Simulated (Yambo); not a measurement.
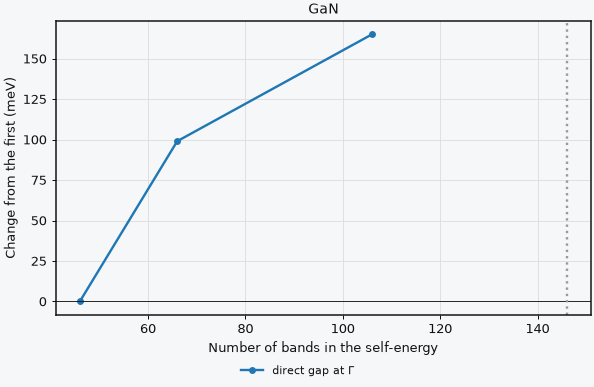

G0W0 gaps of wurtzite GaN, space group P6_3mc, 4 atoms in the cell (a = 3.180 Å, c = 5.166 Å (hexagonal axes)) as the number of bands in the self-energy is raised, all else fixed. Method: PBEsol, PseudoDojo 0.4 SR PBEsol stringent, no spin polarisation, no spin-orbit coupling, 3×3×4 k mesh, 1551 eV cutoff, fixed occupations (Yambo 5.3.0).

| number of bands in the self-energy | direct gap at Γ (eV) |
| --- | --- |
| 46 | 2.777 |
| 66 | 2.876 |
| 106 | 2.942 |

Question: Estimate the values at 146 (dotted line), and the limit.

Answer: Lines in 1/N (N being the number of bands in the self-energy) through the last three points give 2.981 eV for the direct gap at Γ. The run gives 2.985 eV. The same form through the last three runs, this one included, points to 3.07 eV in the limit of this setting.

The k mesh is coarse (spacing up to 0.76 Å⁻¹), so the values aren't converged. The settings that aren't varied aren't converged either.

Timing: 4 timed runs behind this (inputs of 4 atoms) took 31 to 80 s of wall time each, on one thread of Arm Neoverse V2. The hosts were shared, so the times are rough. The ground-state runs before Yambo's aren't counted.
